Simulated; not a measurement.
The calculation's input:

```
crystal:
  lattice:
    - [2.8685970563, 0.0, 0.0]
    - [-1.4342985281, 2.484277924, 0.0]
    - [0.0, 0.0, 4.633867565]
  atoms:
    - { symbol: Ti, position: [-0.0251737956, -0.0867089192, 0.0029237668] }
    - { symbol: Al, position: [0.3585071289, 0.7533755859, 0.4970762332] }
basis:
  ecutwfc: 500
kpoints:
  mp_grid: { grid: [12, 12, 8] }
hamiltonian:
  xc: r2scan
scf:
  occupations: { method: gaussian, width: 0.15 }
output:
  forces: true
  stress: true
  eigenvalues: true
  write_density: true
  write_potential: true
  elf: true
  volumetric_format: npy
```

Run with:

```sh
dft run input.yaml --threads 1 --pin off --max-ram 2560MiB --backend cpu --events-out ev --progress --plain --runs-dir out
```

Below, planes, directions and counts refer to the conventional cell (a = 2.87 Å, b = 2.87 Å, c = 4.63 Å, α = 90.00°, β = 90.00°, γ = 120.00°).

Space group P1; a structure from a database of computed crystals, not necessarily the ambient phase; changed on purpose from its base cell (all atoms moved at random, sigma 0.15 A a component); not relaxed (largest force 0.6 eV/Å); computed without spin polarisation.

The calculation used DFT r2SCAN, scalar-relativistic, plane waves, PAW.

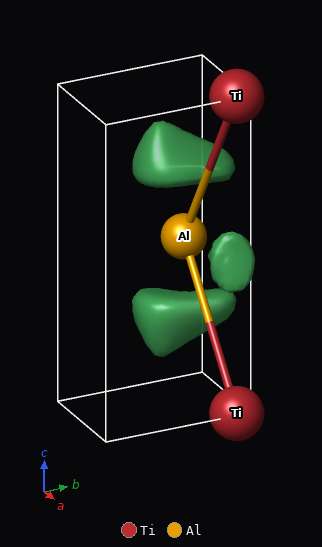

TiAl. Isosurface of the ELF at 0.7 (green), seen slightly off an axis. Core shells and regions of very low density are left out. Sticks mark near contacts.

> Describe the localisation domains.

At this value the surface marks out one region between bonded Al–Al atoms and two pockets between the atoms, centred on no nucleus (multi-centre or interstitial), counted in one cell of 2 atoms. Any copies at cell faces, edges or corners count once.

Values along some short contacts:
Ti–Al (2.68 Å): the ELF is about 0.40 at the midpoint. Ti–Ti (2.87 Å): the ELF is about 0.25 at the midpoint; no shared electron pair shows on this line.

The r2SCAN single point behind this (2 atoms in its input) took 38 s of wall time on one thread of AMD EPYC 7R43 (Zen 3), with a peak memory of 0.75 GiB. The host was shared, so the time is rough. The program was a development build.
